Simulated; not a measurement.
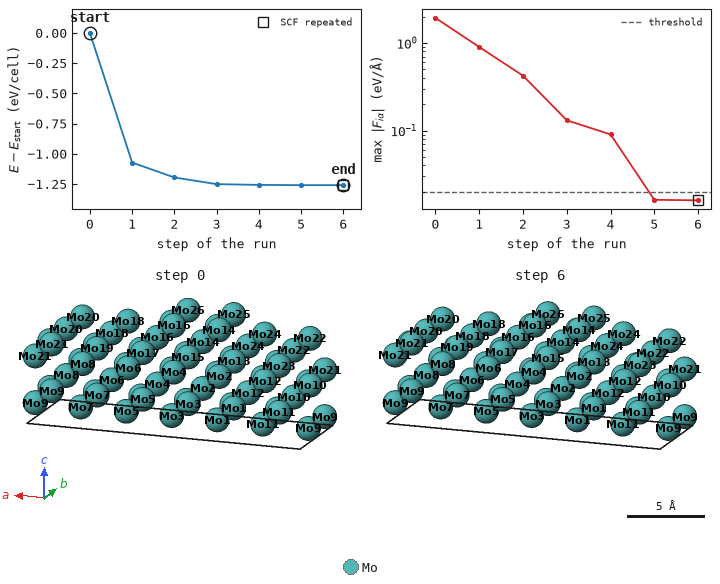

First and last geometry of a constrained relaxation of a slab of composition Mo (cut from the Im-3m phase), with the history of the run. Style: spheres-only. Shown: the 1 × 2 repeat of the cell, outlined in the plane, without the vacuum (origin shifted), from a free direction.

Case: stripe over 2 of 6 cells, two steps. 12 atoms are held fixed.

All numbers below come from DFT PBE, scalar-relativistic, plane waves, PAW. (plane-wave cutoff 420 eV; k-point mesh 2 × 10 × 1; occupations gaussian; smearing width 0.1 eV; no spin polarisation; dipole correction; atoms relaxed in a fixed cell; force threshold 0.02 eV/Å; at most 45 steps)

### Read the history and describe the run.

It converged. The energy falls by 1.258 eV per cell of the calculation in 5 accepted moves (6 points after the start). The largest force component left free by the constraints goes from 1.9 to 0.016 eV/Å. 1 step only repeated the SCF at the same geometry. The largest moves, 0.24 Å, are those of Mo25 and Mo26. Mo26 goes along the normal (−c). The cell doesn't change. Some distances before and after: Mo16–Mo26 2.737 → 2.543 Å, Mo17–Mo18 2.737 → 2.566 Å, Mo10–Mo22 3.160 → 2.993 Å, Mo8–Mo20 3.160 → 3.010 Å. The run took 19 min on 4 threads of Intel(R) Xeon(R) Processor @ 2.50GHz (Skylake/Cascade Lake) (shared host), peak memory 5.1 GiB.
